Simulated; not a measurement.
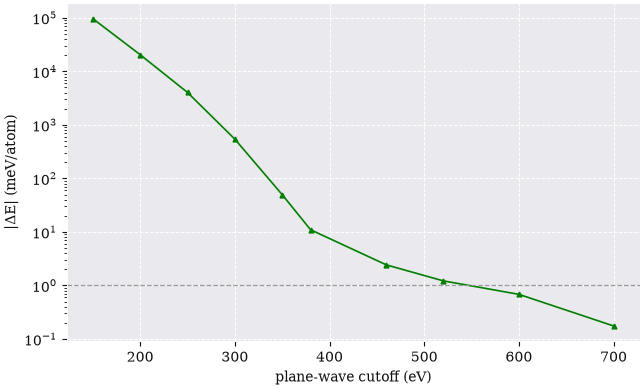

One cell, run at 11 values of the plane-wave cutoff (density cutoff scaled with it).
System: FeCo₃ (P4/mmm, 4 atoms in the cell).
Method: DFT PBEsol, scalar-relativistic, plane waves, PAW; 16×16×6 k-mesh, Gaussian smearing of 0.1 eV, collinear spins.
ΔE is the free energy less its value at the largest setting, 850 eV.
Dashed lines or grey bands mark the tolerance: 1 meV/atom.
The atoms sit off their equilibrium sites.
Values: 150 eV, 200 eV, 250 eV, 300 eV, 350 eV, 380 eV, 460 eV, 520 eV, 600 eV, 700 eV and 850 eV.

> From which setting is the free energy converged to 1 meV/atom?

The free energy is within 1 meV/atom of the largest setting's value from 600 eV on. It is off by 97000 meV/atom at 150 eV, 50 meV/atom at 350 eV and 1.2 meV/atom at 520 eV (always above it). The smaller bases give higher energies, which fall towards the limit as the basis grows.

Cost: 11 timed runs behind this (PBEsol single point; inputs of 4 atoms) took 17 to 91 s of wall time each (median 40 s), on one thread of Intel Xeon 6975P-C (Granite Rapids). The hosts were shared, and the program was a development build.
